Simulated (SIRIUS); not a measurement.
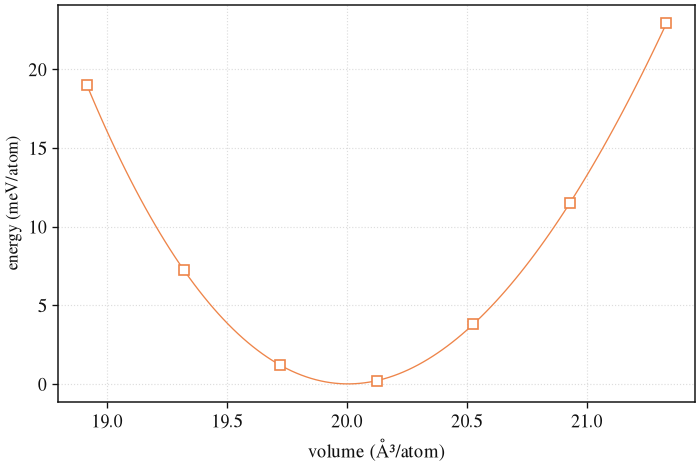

The picture above shows the energy against volume for Si, space group P6_3/mmc (No. 194).

Structure:
```cif
data_structure
_symmetry_space_group_name_H-M 'P 1'
_symmetry_Int_Tables_number 1
_cell_length_a 3.8313
_cell_length_b 3.8313
_cell_length_c 6.3326
_cell_angle_alpha 90.000
_cell_angle_beta 90.000
_cell_angle_gamma 120.000
_cell_volume 80.50
loop_
_atom_site_label
_atom_site_type_symbol
_atom_site_fract_x
_atom_site_fract_y
_atom_site_fract_z
_atom_site_occupancy
Si1 Si 0.66667 0.33333 0.93699 1
Si2 Si 0.33333 0.66667 0.43699 1
Si3 Si 0.66667 0.33333 0.56301 1
Si4 Si 0.33333 0.66667 0.06301 1
```

Method: plane-wave DFT, no spin polarisation; energies at scaled volumes of the given cell, shape and fractions fixed, counted from the fit's minimum, third-order Birch-Murnaghan fit (SIRIUS 7.12.0). Level: PBEsol.

k mesh 8×8×4; occupations Fermi–Dirac; smearing width 0.05 eV; potentials dojo sr pbesol 0.4.1 standard; wave cutoff 489.8 eV; density cutoff 1959 eV.

From this curve and the settings, what does the calculation give for the pressure at the same points?

The pressure falls from 5.85 GPa at volume 18.92 Å³/atom to −5.25 GPa at 21.33 Å³/atom, and changes sign near 20.01 Å³/atom.

```json
{"volume (Å³/atom)": "18.92", "pressure (GPa)": "5.85"}
{"volume (Å³/atom)": "19.32", "pressure (GPa)": "3.48"}
{"volume (Å³/atom)": "19.72", "pressure (GPa)": "1.35"}
{"volume (Å³/atom)": "20.13", "pressure (GPa)": "-0.57"}
{"volume (Å³/atom)": "20.53", "pressure (GPa)": "-2.30"}
{"volume (Å³/atom)": "20.93", "pressure (GPa)": "-3.85"}
{"volume (Å³/atom)": "21.33", "pressure (GPa)": "-5.25"}
```

Note: the atomic fractions, and in a volume scan the shape, are frozen while scaling, which makes layered, chain and framework solids too stiff.

Cost: a run of the PBEsol equation of state behind this (4 atoms in its input) took 71 s on one thread of AMD EPYC 9R45 (Zen 5). The host was shared, so the time is rough.
